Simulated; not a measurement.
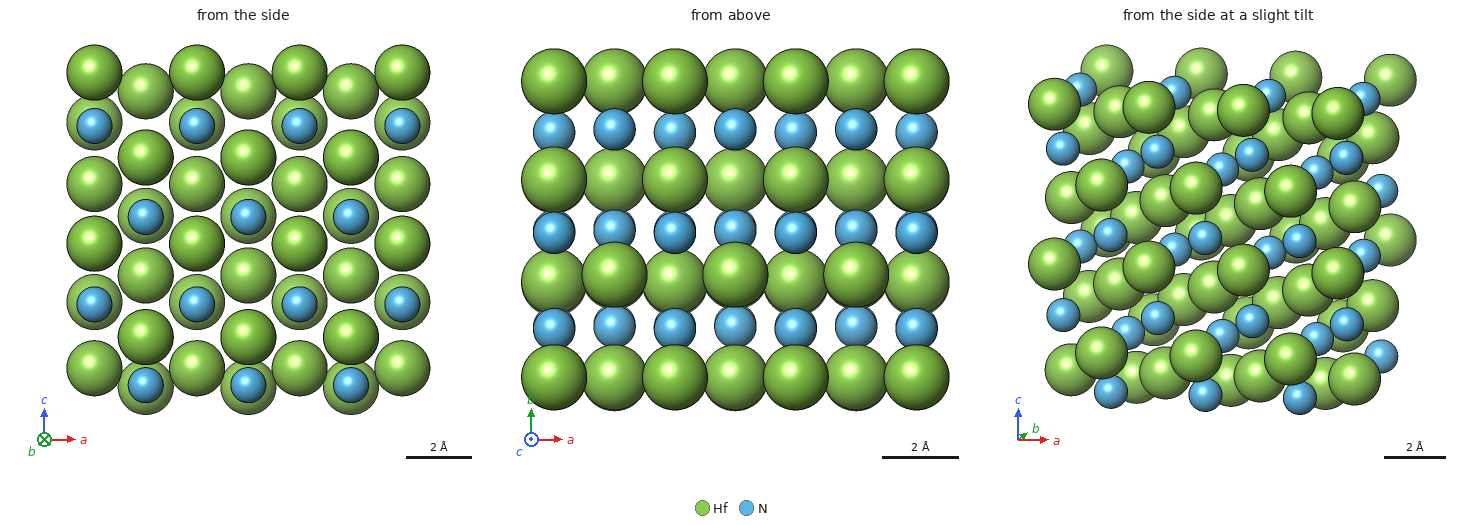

A spheres-only picture of a periodic slab, seen from the side, from above and from the side at a slight tilt. The surface normal points up in side views; the vacuum is left out. 3×1 cells are drawn in the plane, with atoms at the edges repeated.

The cell holds 12 Hf, 12 N. The slab was cut from bulk HfN (Fm-3m).

**Give the termination of both faces.**

The top face ends in Hf and N, the bottom face in Hf and N. The two faces are alike.

**Read the thickness off the scale bar.**

About 10 Å from the lowest to the highest atom.

**Give the Miller indices of the face.**

(2 1 1).

Setup: DFT r2SCAN, scalar-relativistic, plane waves, PAW; 500 eV cutoff, 11×5×1 k-mesh, Gaussian smearing of 0.1 eV, no spin polarisation.

**Predict the work functions of both surfaces.**

3.94 eV on both faces.

The starting point was a structure based on an entry of the Crystallography Open Database, from which, or from its relaxed cell, a slab was cut. The atoms were relaxed in a fixed cell with DFT r2SCAN, scalar-relativistic, plane waves, PAW.

The r2SCAN relaxation behind this (24 atoms in its input) took 39 min on 4 threads of Arm Neoverse V1, with a peak memory of 6.3 GiB. The command was `dft run input.yaml --threads 4 --pin off --max-ram 10240MiB --backend cpu --events-out ev --progress --plain --runs-dir out`. The host was shared with other jobs. The program was a development build.
